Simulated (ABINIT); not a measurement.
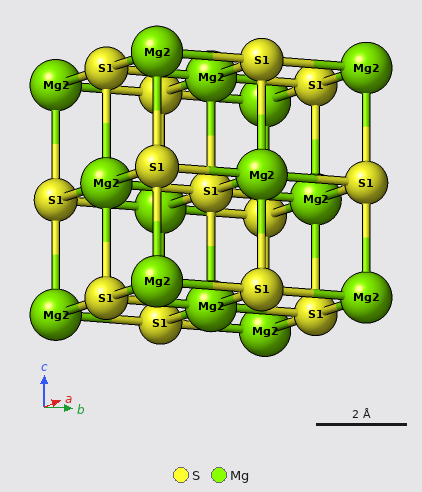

*The structure (ball-and-stick view of the cell 4 times as large as that of the calculation, set on its symmetry axes, seen at an oblique angle; atoms are numbered from 1 in the order of the input). An atom can appear more than once, as a periodic image.*

Near neighbours in the periodic cell (some may lie outside the picture): S has 6 Mg at 2.60 Å; Mg has 6 S at 2.60 Å.

**Run report: MgS, positron calculation (part 1 of 2)**

MgS (Fm-3m, 2 atoms in the cell), computed with Kohn-Sham DFT of a periodic cell, PBEsol, JTH PAW PBE v2.0, no spin polarisation (ABINIT 10.8.3).

The structure derives from an entry of the Crystallography Open Database.

The program's output:
```
.Version 10.8.3 of ABINIT
 DATASET    1 : space group Fm -3 m (#225); Bravais cF (face-center cubic)
================================================================================
 Values of the parameters that define the memory need for DATASET  1.
     intxc =       0    ionmov =       0      iscf =      17    lmnmax =       8
     lnmax =       4     mgfft =      27  mpssoang =       2    mqgrid =    3001
     natom =       2  nloc_mem =       2    nspden =       1   nspinor =       1
    nsppol =       1      nsym =      48    n1xccc =       1    ntypat =       2
    occopt =       3   xclevel =       2
       mpw =         680          nfft =       19683          nkpt =          16
 PAW method is used; the additional fine FFT grid is defined by:
   mgfftf=        36    nfftf =     46656
================================================================================
================================================================================

 DATASET    2 : space group Fm -3 m (#225); Bravais cF (face-center cubic)
================================================================================
 Values of the parameters that define the memory need for DATASET  2.
     intxc =       0    ionmov =       0      iscf =      17    lmnmax =       8
     lnmax =       4     mgfft =      27  mpssoang =       2    mqgrid =    3001
     natom =       2  nloc_mem =       2    nspden =       1   nspinor =       1
    nsppol =       1      nsym =      48    n1xccc =       1    ntypat =       2
    occopt =       2   xclevel =       2
       mpw =         323          nfft =       19683          nkpt =           1
 PAW method is used; the additional fine FFT grid is defined by:
   mgfftf=        36    nfftf =     46656
================================================================================
================================================================================

--------------------------------------------------------------------------------
------------- Echo of variables that govern the present computation ------------
--------------------------------------------------------------------------------
 -outvars: echo values of preprocessed input variables --------
            acell      1.0000000000E+00  1.0000000000E+00  1.0000000000E+00 Bohr
              amu      3.20660000E+01  2.43050000E+01
             ecut      1.50000000E+01 Hartree
           getden1          0
           getden2          1
              ixc     -116133
      ixcpositron1          1
      ixcpositron2         11
           jdtset        1    2
           kptopt1          1
           kptopt2          0
         kptrlatt        6    0    0      0    6    0      0    0    6
          kptrlen1     4.17170880E+01
          kptrlen2     3.00000000E+01
            natom           2
            nband1         12
            nband2          1
           ndtset           2
            ngfft          27      27      27
          ngfftdg          36      36      36
             nkpt1         16
             nkpt2          1
            nline1          4
            nline2         10
           nnsclo1          0
           nnsclo2          2
            nstep          80
             nsym          48
           ntypat           2
           occopt1          3
           occopt2          2
        optforces1          2
        optforces2          0
        optstress1          1
        optstress2          0
        pawecutdg      3.00000000E+01 Hartree
         positron1          0
         positron2          1
           prtden1          1
           prtden2          0
        prtebands           0
           prteig           0
            prtwf           0
            rprim      0.0000000000E+00  4.9164059721E+00  4.9164059721E+00
                       4.9164059721E+00  0.0000000000E+00  4.9164059721E+00
                       4.9164059721E+00  4.9164059721E+00  0.0000000000E+00
           shiftk1     0.00000000E+00  0.00000000E+00  0.00000000E+00
           shiftk2     5.00000000E-01  5.00000000E-01  5.00000000E-01
          spgroup         225
           toldfe1     0.00000000E+00 Hartree
           toldfe2     1.00000000E-07 Hartree
           tolvrs1     1.00000000E-10
           tolvrs2     0.00000000E+00
           tsmear1     1.83747000E-03 Hartree
           tsmear2     1.00000000E-02 Hartree
            typat      1  2
           useylm           1
           xangst      2.6016499982E+00  2.6016499982E+00  2.6016499982E+00
                       0.0000000000E+00  0.0000000000E+00  0.0000000000E+00
            xcart      4.9164059721E+00  4.9164059721E+00  4.9164059721E+00
                       0.0000000000E+00  0.0000000000E+00  0.0000000000E+00
             xred      5.0000000000E-01  5.0000000000E-01  5.0000000000E-01
                       0.0000000000E+00  0.0000000000E+00  0.0000000000E+00
            znucl       16.00000   12.00000

================================================================================

 chkinp: Checking input parameters for consistency, jdtset=   1.

 chkinp: Checking input parameters for consistency, jdtset=   2.

================================================================================
== DATASET  1 ==================================================================

--- !DatasetInfo
iteration_state: {dtset: 1, }
dimensions: {natom: 2, nkpt: 16, mband: 12, nsppol: 1, nspinor: 1, nspden: 1, mpw: 680, }
cutoff_energies: {ecut:  15.0, pawecutdg:  30.0, }
electrons: {nelect:   1.60000000E+01, charge:   0.00000000E+00, occopt:   3.00000000E+00, tsmear:   1.83747000E-03, }
meta: {optdriver: 0, ionmov: 0, optcell: 0, iscf: 17, paral_kgb: 0, }
...

 Real(R)+Recip(G) space primitive vectors, cartesian coordinates (Bohr,Bohr^-1):
 R(1)=  0.0000000  4.9164060  4.9164060  G(1)= -0.1017003  0.1017003  0.1017003
 R(2)=  4.9164060  0.0000000  4.9164060  G(2)=  0.1017003 -0.1017003  0.1017003
 R(3)=  4.9164060  4.9164060  0.0000000  G(3)=  0.1017003  0.1017003 -0.1017003
 Unit cell volume ucvol=  2.3766937E+02 bohr^3
 Angles (23,13,12)=  6.00000000E+01  6.00000000E+01  6.00000000E+01 degrees

 Coarse grid specifications (used for wave-functions):

 getcut: wavevector=  0.0000  0.0000  0.0000  ngfft=  27  27  27
         ecut(hartree)=     15.000   => boxcut(ratio)=   2.14804

 Fine grid specifications (used for densities):

 getcut: wavevector=  0.0000  0.0000  0.0000  ngfft=  36  36  36
         ecut(hartree)=     30.000   => boxcut(ratio)=   2.09997

--- Pseudopotential description ------------------------------------------------
- pspini: atom type   1  psp file is ./S.GGA_PBE-JTH.xml
 Pseudopotential format is: paw10
 basis_size (lnmax)=  4 (lmn_size=  8), orbitals=   0   0   1   1
 Spheres core radius: rc_sph= 1.90380259
 Shapefunction is SIN type: shapef(r)=[sin(pi*r/rshp)/(pi*r/rshp)]**2
 Radius for shape functions =  1.40128485
 Compensation charge density is not taken into account in XC energy/potential

- pspini: atom type   2  psp file is ./Mg.GGA_PBE-JTH.xml
 Pseudopotential format is: paw10
 basis_size (lnmax)=  4 (lmn_size=  8), orbitals=   0   0   1   1
 Spheres core radius: rc_sph= 1.90157919
 Shapefunction is SIN type: shapef(r)=[sin(pi*r/rshp)/(pi*r/rshp)]**2
 Radius for shape functions =  1.70710089
 Compensation charge density is not taken into account in XC energy/potential

   2.37356141E+02                                ecore*ucvol(ha*bohr**3)
--------------------------------------------------------------------------------

================================================================================

--- !BeginCycle
iteration_state: {dtset: 1, }
solver: {iscf: 17, nstep: 80, nline: 4, wfoptalg: 10, }
tolerances: {tolvrs: 1.00E-10, }
...

     iter   Etot(hartree)      deltaE(h)  residm     nres2
 ETOT  1  -72.499765740379    -7.250E+01 6.977E+00 1.305E+00
 ETOT  2  -73.868795336149    -1.369E+00 1.699E-02 1.565E+00
 ETOT  3  -73.853966619057     1.483E-02 2.385E-03 3.875E-01
 ETOT  4  -73.850088862370     3.878E-03 1.538E-03 2.278E-02
 ETOT  5  -73.850209363965    -1.205E-04 9.966E-05 4.264E-04
 ETOT  6  -73.850215536979    -6.173E-06 5.126E-05 5.576E-04
 ETOT  7  -73.850210119065     5.418E-06 2.028E-05 8.382E-06
 ETOT  8  -73.850210248167    -1.291E-07 8.365E-06 8.193E-07
 ETOT  9  -73.850210252301    -4.134E-09 2.217E-06 1.256E-07
 ETOT 10  -73.850210250736     1.565E-09 1.124E-06 6.011E-09
 ETOT 11  -73.850210250724     1.229E-11 2.912E-07 2.694E-10
 ETOT 12  -73.850210250726    -2.046E-12 1.483E-07 3.312E-11

 At SCF step   12       nres2   =  3.31E-11 < tolvrs=  1.00E-10 =>converged.

 Cartesian components of stress tensor (hartree/bohr^3)
  sigma(1 1)=  4.92893279E-05  sigma(3 2)=  0.00000000E+00
  sigma(2 2)=  4.92893279E-05  sigma(3 1)=  0.00000000E+00
  sigma(3 3)=  4.92893279E-05  sigma(2 1)=  0.00000000E+00

--- !ResultsGS
iteration_state: {dtset: 1, }
comment   : Summary of ground state results
lattice_vectors:
- [  0.0000000,   4.9164060,   4.9164060, ]
- [  4.9164060,   0.0000000,   4.9164060, ]
- [  4.9164060,   4.9164060,   0.0000000, ]
lattice_lengths: [   6.95285,    6.95285,    6.95285, ]
lattice_angles: [ 60.000,  60.000,  60.000, ] # degrees, (23, 13, 12)
lattice_volume:   2.3766937E+02
convergence: {deltae: -2.046E-12, res2:  3.312E-11, residm:  1.483E-07, diffor: null, }
etotal    :  -7.38502103E+01
entropy   :   0.00000000E+00
fermie    :   2.40658977E-01
cartesian_stress_tensor: # hartree/bohr^3
- [  4.92893279E-05,   0.00000000E+00,   0.00000000E+00, ]
- [  0.00000000E+00,   4.92893279E-05,   0.00000000E+00, ]
- [  0.00000000E+00,   0.00000000E+00,   4.92893279E-05, ]
pressure_GPa:  -1.4501E+00
xred      :
- [  5.0000E-01,   5.0000E-01,   5.0000E-01,  S]
- [  0.0000E+00,   0.0000E+00,   0.0000E+00, Mg]
cartesian_forces: # hartree/bohr
- [ -0.00000000E+00,  -0.00000000E+00,  -0.00000000E+00, ]
- [ -0.00000000E+00,  -0.00000000E+00,  -0.00000000E+00, ]
force_length_stats: {min:   0.00000000E+00, max:   0.00000000E+00, mean:   0.00000000E+00, }
...

 Integrated electronic density in atomic spheres:
 ------------------------------------------------
 Atom  Sphere_radius  Integrated_density
    1        1.90380          3.64020313
    2        1.90158          8.17573470

================================================================================

 ----iterations are completed or convergence reached----

 Mean square residual over all n,k,spin=   85.941E-11; max=  14.828E-08
 reduced coordinates (array xred) for    2 atoms
       0.500000000000      0.500000000000      0.500000000000
       0.000000000000      0.000000000000      0.000000000000
 rms dE/dt=  0.0000E+00; max dE/dt=  0.0000E+00; dE/dt below (all hartree)
    1       0.000000000000      0.000000000000      0.000000000000
    2       0.000000000000      0.000000000000      0.000000000000

 cartesian coordinates (angstrom) at end:
    1      2.60164999821774     2.60164999821774     2.60164999821774
    2      0.00000000000000     0.00000000000000     0.00000000000000

 cartesian forces (hartree/bohr) at end:
    1     -0.00000000000000    -0.00000000000000    -0.00000000000000
    2     -0.00000000000000    -0.00000000000000    -0.00000000000000
 frms,max,avg= 0.0000000E+00 0.0000000E+00   0.000E+00  0.000E+00  0.000E+00 h/b
```

Timing: the ABINIT run behind this (2 atoms in its input) took 6.8 s of wall time on one thread of Arm Neoverse V1. The command was `abinit run.abi > log 2>&1`. The host was shared with other jobs.
